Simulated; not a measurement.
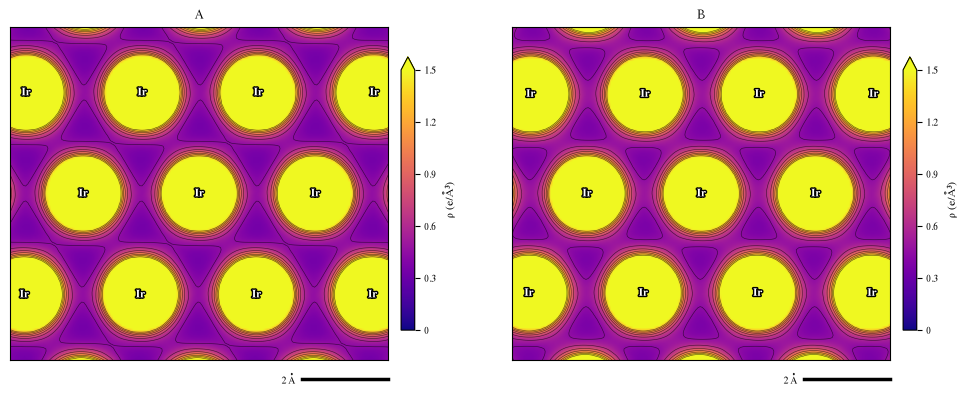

Ir. The valence electron density of two cells that differ in size, on the (100) plane of each (indices in the axes of the calculation cell), at one length scale and on one colour scale: A has 13.9 Å³ an atom and B 13.3.

Space group I4/mmm; computed without spin polarisation.

All numbers below come from an electronic-structure code, DFT PBEsol, scalar-relativistic, plane waves, PAW.

Core electrons are frozen (PAW), and the valence fields are smoothed inside the atomic spheres.

What does the compression do to the bonding and the properties?

Answer. From the larger cell to the smaller, the shortest Ir–Ir contact goes from 2.69 to 2.65 Å, and the density at its midpoint from 0.47 to 0.5 e/Å³; the pressure goes from 3.3 to 24 GPa.

Run times: of two timed runs behind this (PBEsol single point), the shorter took 11 s of wall time and the longer 12 s, on one thread of Intel Xeon Platinum 8259CL (Skylake/Cascade Lake). The hosts were shared, and the program was a development build.
